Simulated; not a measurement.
Run report: SnO2, single-point calculation (part 2 of 2)

Continued. System: SnO2 (slab, 24 atoms in the cell). Method: DFT PBE, scalar-relativistic, plane waves, PAW, no spin polarisation; cutoff 420 eV, 3×2×1 k-mesh, Gaussian smearing of 0.05 eV. The structure derives from an entry of the Crystallography Open Database. It belongs to a series of runs on one base structure; here: the slab at its places in the relaxed adsorbed structure.

Geometry of the input (Å; fractional positions):
```
6.4760  0.0000  0.0000
0.0000  6.8274  0.0000
0.0000  0.0000  25.6600
O  0.0000  0.0000  0.3118
O  0.5000  0.0000  0.3118
Sn 0.0000  0.5000  0.3632
Sn 0.5000  0.5000  0.3632
Sn 0.2500  0.0000  0.3632
Sn 0.7500  0.0000  0.3632
O  0.2500  0.3066  0.3632
O  0.7500  0.3066  0.3632
O  0.2500  0.6934  0.3632
O  0.7500  0.6934  0.3632
O  0.0000  0.0000  0.4147
O  0.5000  0.0000  0.4147
O  -0.0000  0.5112  0.4438
O  0.5000  0.5073  0.4445
Sn 0.0000  -0.0014  0.4917
Sn 0.5000  0.0064  0.4961
Sn 0.2480  0.5022  0.5009
Sn 0.7520  0.5022  0.5009
O  0.2489  0.8155  0.5056
O  0.7512  0.8155  0.5056
O  0.2421  0.1908  0.4982
O  0.7580  0.1908  0.4982
O  -0.0000  0.4980  0.5486
O  0.5000  0.4828  0.5486
```

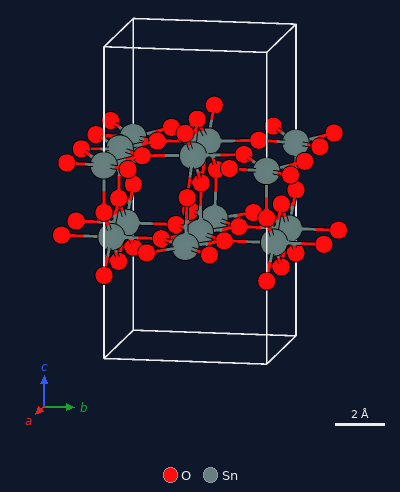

*The input geometry (ball-and-stick view of the cell of the calculation, with the vacuum cut short, seen slightly off an axis; bonded neighbours outside the cell are drawn too). An atom can appear more than once, as a periodic image.*

### What the program printed, continued
```
--- Per-component energies (eV) ---
  E_band       = -3059.916397
  E_kinetic    = 4293.366747
  E_local      = -222544.607475  (includes V_loc(G=0)·N_el)
  E_nonlocal   = 531.640062
  E_hartree    = 110217.749801
  E_xc         = -4211.789287
  E_vxc        = -2243.107126  (∫ρ·V_xc dr)
  E_paw        = -35696.490979  (= ΣΔE_a)
  E_vpaw       = -3532.758392  (= ΣTr[D̂ρ^β])
  E_aug_tail   = 0.038716  (compensation charges beyond the density's cutoff)
  E_efield     = 0.000198  (sawtooth field / dipole correction)
  E_vefield    = 0.022834  (∫n·V_field dr)
  E_ewald      = 90144.756639
  E_smearing   = -0.000000  (= −TS)
  E_closure    = 0.000000  (closes the sum)
  Σ components = -57265.335578   (vs F -57265.335578, Δ=0.00e0)
--- Forces (eV/Å), atoms counted from 1 ---
  atom   1  O     -0.00001151     0.02056533     1.30359972
  atom   2  O     -0.00003522     0.01591682     1.23072640
  atom   3  Sn    -0.00001685     0.09659033     2.24688556
  atom   4  Sn     0.00000881     0.09544511     2.49700976
  atom   5  Sn     0.18215676    -0.02891895    -3.09411347
  atom   6  Sn    -0.18220937    -0.02895366    -3.09422277
  atom   7  O     -0.02958650     1.12408803    -0.70149657
  atom   8  O      0.02957669     1.12405948    -0.70150250
  atom   9  O     -0.00613091    -1.11494874    -0.79758358
  atom  10  O      0.00612375    -1.11493916    -0.79762060
  atom  11  O      0.00004349    -0.13133987     0.39997149
  atom  12  O      0.00058244    -0.03935280     1.65527681
  atom  13  O      0.00024392    -0.02073814    -0.04919472
  atom  14  O      0.00009065    -0.00626627    -0.27585686
  atom  15  Sn     0.00125907    -0.09885767     0.38740903
  atom  16  Sn    -0.00218167     0.04393481    -1.23168158
  atom  17  Sn     0.41096674    -0.05799641     0.65815568
  atom  18  Sn    -0.41121768    -0.05780918     0.65789934
  atom  19  O      0.28996319     0.33666464     0.09554535
  atom  20  O     -0.29001618     0.33645217     0.09551146
  atom  21  O      0.49070594    -0.33463871     0.25253268
  atom  22  O     -0.49146263    -0.33486445     0.25224704
  atom  23  O      0.00101492     0.04187518    -0.37103095
  atom  24  O      0.00013209     0.13402456    -0.61842560
  max |Σ_I F_I| component: 4.11e-5 eV/Å
--- Band table (eV) ---
  k-point 0: bands = ["-24.6267", "-24.5780", "-24.5174", "-24.5015", "-24.1792", "-24.1485", "-23.9631", "-23.9611", "-23.9488", "-23.9299", "-23.9160", "-23.9148", "-23.8958", "-23.8940", "-23.8670", "-23.8344", "-23.7678", "-23.7155", "-23.6986", "-23.6028", "-23.4410", "-23.3485", "-23.2531", "-23.1944", "-23.1606", "-22.9986", "-22.8018", "-22.7460", "-22.7291", "-22.7202", "-22.7107", "-22.6444", "-22.6356", "-22.5856", "-22.5809", "-22.5719", "-22.5650", "-22.5546", "-22.4858", "-22.3979", "-21.6624", "-20.7856", "-20.6864", "-20.5989", "-20.4819", "-20.4201", "-20.1045", "-19.9575", "-19.4522", "-19.4002", "-19.1277", "-19.1240", "-18.4138", "-18.1598", "-17.4900", "-17.3696", "-10.6937", "-10.5310", "-10.5128", "-10.3064", "-9.9556", "-9.2624", "-8.3442", "-8.0846", "-7.7360", "-7.5374", "-7.2073", "-7.0924", "-6.9096", "-6.8012", "-6.7127", "-6.6048", "-6.3880", "-6.2049", "-6.1154", "-5.9286", "-5.8697", "-5.8532", "-5.7447", "-5.6778", "-5.5897", "-5.3795", "-5.0174", "-4.9012", "-4.8674", "-4.8278", "-4.8056", "-4.7869", "-4.6851", "-4.5173", "-4.4461", "-4.3453", "-4.2649", "-3.9096", "-3.7793", "-3.3524", "-3.3390", "-3.2573", "-3.1247", "-3.0556", "-2.8661", "-2.7703", "-2.6282", "-2.5821", "-2.1475", "-1.3999", "-0.4542", "0.5592", "1.1684", "1.2952", "1.9032", "2.5546", "2.7751", "3.1141", "3.1817", "3.2664", "3.3979", "3.6729", "3.6961", "4.1422", "4.3617", "4.8040", "4.9461", "5.1658", "5.7552", "5.8222", "5.8773", "6.0892"]
  k-point 1: bands = ["-24.6857", "-24.5463", "-24.5370", "-24.4929", "-24.1792", "-24.1493", "-23.9621", "-23.9604", "-23.9489", "-23.9297", "-23.9161", "-23.9155", "-23.8942", "-23.8939", "-23.8670", "-23.8345", "-23.7682", "-23.7188", "-23.6950", "-23.6032", "-23.4611", "-23.3473", "-23.2285", "-23.1665", "-23.0437", "-22.8329", "-22.8036", "-22.7460", "-22.7290", "-22.7196", "-22.7106", "-22.6427", "-22.6370", "-22.5856", "-22.5810", "-22.5712", "-22.5649", "-22.5509", "-22.4870", "-22.3942", "-21.5136", "-21.2956", "-21.0189", "-20.8349", "-20.6746", "-20.5224", "-19.9994", "-19.5799", "-19.4617", "-19.1733", "-19.1092", "-18.8948", "-18.3239", "-18.1193", "-17.4894", "-17.3696", "-10.5488", "-10.4739", "-9.9656", "-9.9031", "-9.7692", "-9.2638", "-8.6421", "-8.4939", "-8.3626", "-8.2840", "-8.0951", "-7.8840", "-6.7947", "-6.7890", "-6.6366", "-6.5979", "-6.5839", "-6.5205", "-6.4104", "-6.1921", "-5.8759", "-5.5628", "-5.3825", "-5.3553", "-5.2080", "-5.0949", "-4.9949", "-4.9321", "-4.8881", "-4.7564", "-4.6991", "-4.4815", "-4.4074", "-4.4024", "-4.3159", "-4.0281", "-4.0124", "-3.9648", "-3.4388", "-3.3279", "-3.3259", "-3.2391", "-3.1086", "-3.1019", "-2.9906", "-2.8501", "-2.7878", "-2.6123", "-1.4906", "-1.1082", "-0.3787", "0.6746", "0.8836", "0.9568", "2.7127", "2.8279", "2.8906", "2.9731", "3.2695", "3.3327", "3.6790", "3.8456", "3.8517", "3.9418", "4.0572", "4.1712", "5.0193", "5.0415", "5.3307", "5.3738", "5.5350", "5.5662"]
  k-point 2: bands = ["-24.4879", "-24.4625", "-24.4167", "-24.3668", "-24.2440", "-24.2386", "-24.1623", "-24.0356", "-23.9346", "-23.9286", "-23.9236", "-23.9194", "-23.9110", "-23.8876", "-23.8856", "-23.8752", "-23.8422", "-23.7174", "-23.7007", "-23.6536", "-23.3774", "-23.2968", "-23.2330", "-23.1320", "-23.0668", "-23.0003", "-22.9394", "-22.7689", "-22.7455", "-22.7227", "-22.7146", "-22.7016", "-22.6585", "-22.6249", "-22.5834", "-22.5761", "-22.5687", "-22.5518", "-22.5081", "-22.4664", "-21.4937", "-21.0240", "-20.7149", "-20.5764", "-20.3442", "-20.0860", "-19.9884", "-19.8042", "-19.7089", "-19.4334", "-19.3006", "-19.1007", "-18.2283", "-17.9918", "-17.7437", "-17.5953", "-10.6684", "-10.5652", "-10.3412", "-9.8713", "-9.6000", "-8.9914", "-8.8498", "-7.5777", "-7.5290", "-7.4207", "-7.1953", "-6.9998", "-6.9887", "-6.7706", "-6.6657", "-6.5313", "-6.4491", "-6.4142", "-6.3448", "-6.2892", "-6.0609", "-6.0152", "-5.8178", "-5.7781", "-5.7274", "-5.6287", "-5.4883", "-5.3460", "-5.1682", "-5.1527", "-4.7993", "-4.7158", "-4.6041", "-4.4323", "-4.4111", "-4.1818", "-4.1142", "-4.0386", "-3.8070", "-3.6986", "-3.3342", "-3.2605", "-3.2097", "-3.1053", "-2.7443", "-2.7286", "-2.6070", "-2.5752", "-1.4228", "-0.8315", "-0.6449", "0.3127", "1.5605", "1.6163", "1.9238", "2.1760", "3.3885", "3.4770", "3.6559", "3.7380", "3.8866", "4.0558", "4.2062", "4.6446", "4.7759", "4.9265", "5.1158", "5.2094", "5.3000", "5.4122", "5.4927", "5.9018"]
  k-point 3: bands = ["-24.5449", "-24.4263", "-24.4105", "-24.3956", "-24.2345", "-24.2256", "-24.2003", "-24.0656", "-23.9343", "-23.9287", "-23.9235", "-23.9194", "-23.9109", "-23.8877", "-23.8845", "-23.8744", "-23.8404", "-23.7161", "-23.6986", "-23.6520", "-23.3284", "-23.2515", "-23.1119", "-23.1107", "-23.0556", "-22.9430", "-22.8983", "-22.7666", "-22.7449", "-22.7229", "-22.7146", "-22.7007", "-22.6587", "-22.6250", "-22.5790", "-22.5762", "-22.5687", "-22.5512", "-22.5085", "-22.4664", "-21.3269", "-21.2144", "-21.0825", "-20.9669", "-20.4993", "-20.2552", "-20.1563", "-19.7135", "-19.4427", "-19.1979", "-19.0808", "-18.9289", "-18.1383", "-17.9553", "-17.7107", "-17.5778", "-10.2943", "-10.2183", "-9.9756", "-9.9403", "-9.3694", "-8.9557", "-8.6786", "-8.4663", "-8.4400", "-8.2657", "-7.6129", "-7.5446", "-7.4586", "-7.3663", "-7.1002", "-6.8480", "-6.7098", "-6.4429", "-6.1969", "-6.0771", "-6.0616", "-6.0395", "-5.5343", "-5.2545", "-5.2343", "-5.0391", "-5.0102", "-4.9526", "-4.8311", "-4.7989", "-4.7617", "-4.6167", "-4.4043", "-4.3452", "-4.1673", "-4.0962", "-4.0330", "-3.8905", "-3.8349", "-3.6534", "-3.3306", "-3.2329", "-3.1882", "-3.0726", "-2.8861", "-2.8459", "-2.7367", "-2.6608", "-1.2070", "-0.6948", "-0.6584", "0.3612", "1.5035", "1.5906", "2.4268", "2.6046", "3.4387", "3.4425", "3.6838", "3.8674", "3.8813", "4.0304", "4.3510", "4.6336", "4.6751", "4.7785", "5.1990", "5.2729", "5.2863", "5.4581", "5.7119", "5.7286"]
```

### Summary

```csv
quantity,value
outcome,converged
electrons treated,208
free energy,−57265.3356 eV
"vacuum level above the Fermi level, top face",6.84 eV
"vacuum level above the Fermi level, bottom face",6.63 eV
Fermi energy,−2.359 eV
gap on the k-point mesh,0.43 eV
vacuum level above the Fermi level (upper face),6.84 eV
largest force (length of the vector),3.100 eV/Å
hardware,"4 threads of Arm Neoverse V2, 24 GiB of memory available, shared host"
wall time,26 s (CPU time 80 s)
peak memory,2.4 GiB
```
